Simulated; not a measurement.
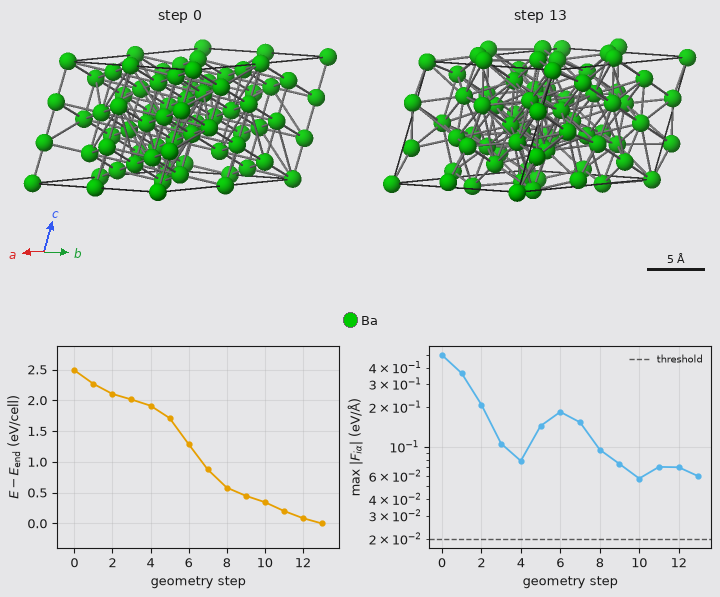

First and last geometry of a relaxation of a defect cell of composition Ba, with the history of the run. A ball-and-stick model of the conventional cell (2 times the calculation's cell), seen from a free direction. Lengths and directions refer to the drawn axes.

Case: Ba vacancy, atoms relaxed.

All numbers below come from DFT PBE+D3(BJ), scalar-relativistic, plane waves, PAW.

Input
```yaml
crystal:
  lattice:
    - [0.0, 0.0, -11.5407668769]
    - [-8.3457385828, -7.2300871828, -3.8469222923]
    - [-8.3457385828, 7.2300871828, -3.8469222923]
  atoms:
    - { symbol: Ba, position: [0.5, 0.75, 0.75] }
    - { symbol: Ba, position: [0.1666666667, 0.75, 0.75] }
    - { symbol: Ba, position: [0.9166666667, 0.375, 0.875] }
    - { symbol: Ba, position: [0.5833333333, 0.375, 0.875] }
    - { symbol: Ba, position: [0.25, 0.375, 0.875] }
    - { symbol: Ba, position: [0.9166666667, 0.875, 0.375] }
    - { symbol: Ba, position: [0.5833333333, 0.875, 0.375] }
    - { symbol: Ba, position: [0.25, 0.875, 0.375] }
    - { symbol: Ba, position: [0.6666666667, 0.5, 0.5] }
    - { symbol: Ba, position: [0.3333333333, 0.5, 0.5] }
    - { symbol: Ba, position: [0.0, 0.5, 0.5] }
    - { symbol: Ba, position: [0.75, 0.125, 0.625] }
    - { symbol: Ba, position: [0.4166666667, 0.125, 0.625] }
    - { symbol: Ba, position: [0.0833333333, 0.125, 0.625] }
    - { symbol: Ba, position: [0.75, 0.625, 0.125] }
    - { symbol: Ba, position: [0.4166666667, 0.625, 0.125] }
    - { symbol: Ba, position: [0.0833333333, 0.625, 0.125] }
    - { symbol: Ba, position: [0.8333333333, 0.25, 0.25] }
    - { symbol: Ba, position: [0.5, 0.25, 0.25] }
    - { symbol: Ba, position: [0.1666666667, 0.25, 0.25] }
    - { symbol: Ba, position: [0.6666666667, 0.0, 0.0] }
    - { symbol: Ba, position: [0.3333333333, 0.0, 0.0] }
    - { symbol: Ba, position: [0.0, 0.0, 0.0] }
basis:
  ecutwfc: 420
kpoints:
  mp_grid: { grid: [2, 2, 2] }
hamiltonian:
  xc: pbe
  dispersion: d3bj
scf:
  occupations: { method: gaussian, width: 0.1 }
output:
  forces: true
  stress: true
  eigenvalues: true
relax:
  adjacent_minimum: "off"
  f_tol: 0.02
  max_steps: 50
```

Command:
```bash
dft run input.yaml --threads 4 --pin off --max-ram 9216MiB --backend cpu --events-out ev --progress --plain --runs-dir out
```

### Read the history and describe the run.

The run was cut off at its time limit before the relaxation converged, so the last structure is only a point on the way. The largest moves, 1.56 Å, are those of 8 atoms (Ba3, Ba5, Ba6, Ba8 and others). Ba3 goes roughly along −c. The cell stays as it was. Some distances before and after: Ba4–Ba14 5.676 → 3.989 Å, Ba3–Ba17 5.676 → 4.202 Å, Ba3–Ba13 5.676 → 4.355 Å, Ba5–Ba16 5.676 → 4.396 Å. New near contacts form: Ba3–Ba17 (5.68 → 4.20 Å), Ba4–Ba14 (5.68 → 3.99 Å), Ba4–Ba15 (5.68 → 4.20 Å), Ba6–Ba14 (5.68 → 4.20 Å). Over 13 geometry steps the energy falls by 2.489 eV per cell of the calculation. Largest force component: 0.5 eV/Å at the start, 0.06 eV/Å at the end.

Time and hardware: the PBE+D3(BJ) relaxation behind this (23 atoms in its input) was stopped at its time limit after 5.5 min of wall time on 4 threads of Intel Xeon Platinum 8259CL (Skylake/Cascade Lake), with a peak memory of 4.7 GiB. The host was shared, so the time is rough. The program was a development build.
